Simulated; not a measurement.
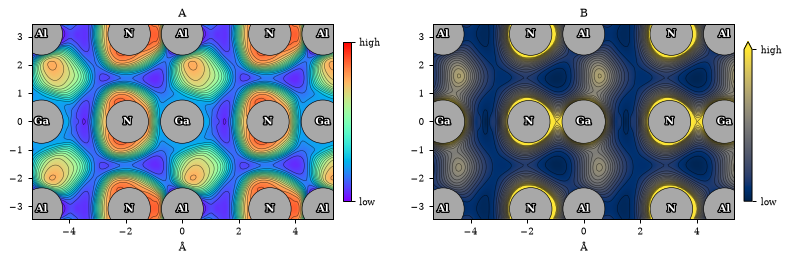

Al3GaN4: 2 fields on the (011̄) plane of the conventional cell, with unlabelled colour scales. Grey discs cover the atomic cores.

Space group Pm; a structure from a database of computed crystals, not necessarily the ambient phase; changed on purpose from its base cell (volume × 0.94, shape and atoms relaxed); computed pressure about 13 GPa in this cell.

Method: DFT PBE, scalar-relativistic, plane waves, PAW.

### Match the panels to the quantities (electron localisation function and valence pseudo-density).

Panel A: electron localisation function. Panel B: valence pseudo-density. From the grid: Al–N (1.88 Å): the density is about 0.69 e/Å³ at the midpoint; the ELF peaks at about 0.90 between the atoms, as expected for a polar covalent bond. Ga–N (1.94 Å): ρ at the midpoint is about 0.76 e/Å³; the ELF peaks at about 0.85 in the valence shell of N, 0.7 Å from its nucleus, and is about 0.45 at the midpoint.

The PBE fixed-volume relaxation behind this (8 atoms in its input) took 73 s on 2 threads of Intel Xeon at 2.5 GHz (Skylake/Cascade Lake), with a peak memory of 0.46 GiB. The host was shared, so the time is rough. The program was a development build.
